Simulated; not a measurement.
Given this structure:

```
CELL_PARAMETERS angstrom
4.21440 0.00000 0.00000
0.00000 4.21440 0.00000
0.00000 0.00000 5.78127
ATOMIC_POSITIONS crystal
In 0.00000 0.00000 0.00000
P 0.50000 0.00000 0.25000
In 0.50000 0.50000 0.50000
P 0.00000 0.50000 0.75000
```

> What does this file describe?

The material is InP. The symmetry is that of I-4m2 (No. 119), on a body-centred tetragonal lattice. One cell contains 2 In, 2 P, 4 atoms in all. Each In atom has four P in a tetrahedral arrangement at 2.56 Å around it. Each P atom is coordinated by four In in a tetrahedral arrangement at 2.56 Å. The bonds build a three-dimensional framework.

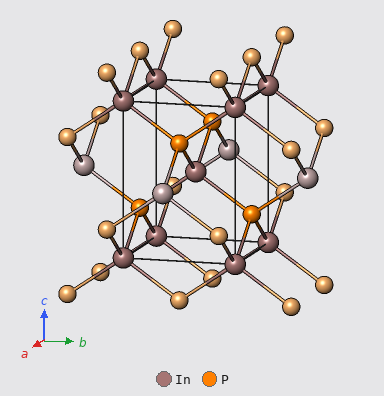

Ball-and-stick drawing of the structure, looking slightly off an axis. Atoms at the boundary of the conventional unit cell (the box) are drawn once for each face, edge or corner they touch. The bonded neighbours beyond the faces are included, in fainter colours. Colours: indium brown, phosphorus orange.

Provenance: a structure as deposited in the Crystallography Open Database. The cell was then strained or its atoms displaced on purpose. An electronic-structure calculation with the program was run on it.

Run time: the PBE single point behind this (2 atoms in its input) took 3.2 s of wall time on one thread of Intel Xeon 6975P-C (Granite Rapids), with a peak memory of 0.42 GiB. The command was `dft run input.yaml --threads 1 --pin off --max-ram 2560MiB --backend cpu --events-out ev --progress --plain --runs-dir out`. The host was shared with other jobs. The program was a development build.
